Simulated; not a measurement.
The structure in question:

```
CELL_PARAMETERS angstrom
4.29253 0.00000 0.00000
0.00000 4.29253 0.00000
0.00000 0.00000 6.64540
ATOMIC_POSITIONS crystal
Ag 0.00000 0.00000 0.00000
Ag 0.50000 0.50000 0.00000
I 0.00000 0.50000 0.72082
I 0.50000 0.00000 0.27918
```

What crystal do these data define?

The material is AgI. It is primitive tetragonal, space group P4/nmm (No. 129). Cell content 2 Ag, 2 I; Z = 2. Ag is coordinated by four I in a distorted tetrahedral arrangement at 2.84 Å. Each I atom has four Ag at 2.84 Å around it. Some metal-metal contacts may not be counted. The contacts within bonding distance build AgI layers parallel to (001).

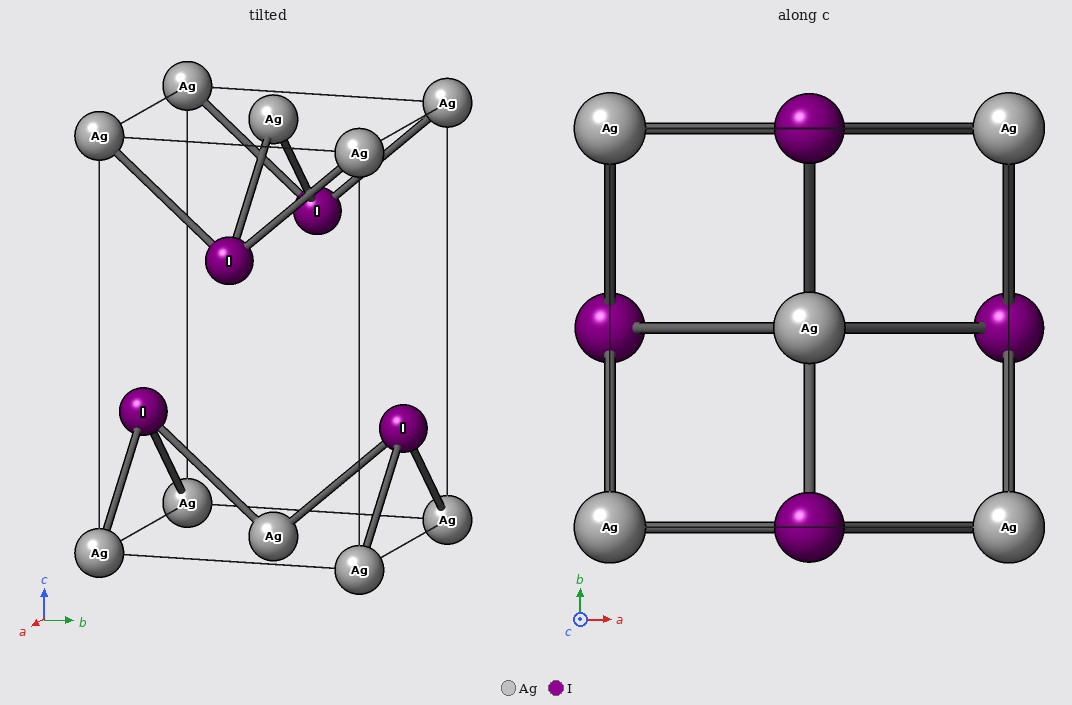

Ball-and-stick representation of a periodic structure, projected slightly off an axis and along the c axis. One conventional unit cell is framed, with atoms on its boundary repeated.

The initial geometry was a structure listed in the Materials Project. The cell was then strained or its atoms displaced on purpose. The program was used for an electronic-structure calculation on it.

Cost: the LDA single point behind this (4 atoms in its input) took 6 s of wall time on one thread (processor not recorded). The program was a development build.
